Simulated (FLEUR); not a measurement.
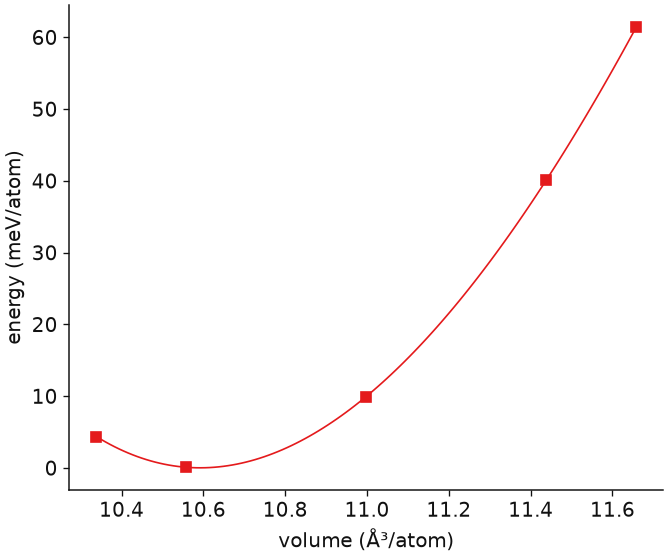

Plotted: energy against volume for AlNi₃, space group Fm-3m (No. 225).

Starting cell:
```
Ni Al
1.0
     0.00000    2.80189    2.80189
     2.80189    0.00000    2.80189
     2.80189    2.80189    0.00000
Ni Al
3 1
Direct
  0.75000 0.75000 0.75000
  0.00000 0.00000 0.00000
  0.25000 0.25000 0.25000
  0.50000 0.50000 0.50000
```

Method: all-electron LAPW DFT, collinear spins; energies at scaled volumes of the given cell, shape and fractions fixed, counted from the fit's minimum, third-order Birch-Murnaghan fit (FLEUR MaX-R8.1 (later development tree)). Level: LDA, collinear spin.

- k mesh: 8×8×8
- occupations: Fermi–Dirac
- smearing width: 0.05 eV
- potentials: all electron
- program settings: basis FLAPW, kmax 5.08 1/bohr

What equilibrium volume and bulk modulus follow from the curve?

A third-order Birch–Murnaghan fit gives V0 = 10.59 Å³/atom, B0 = 220 GPa and B′ = 4.6.
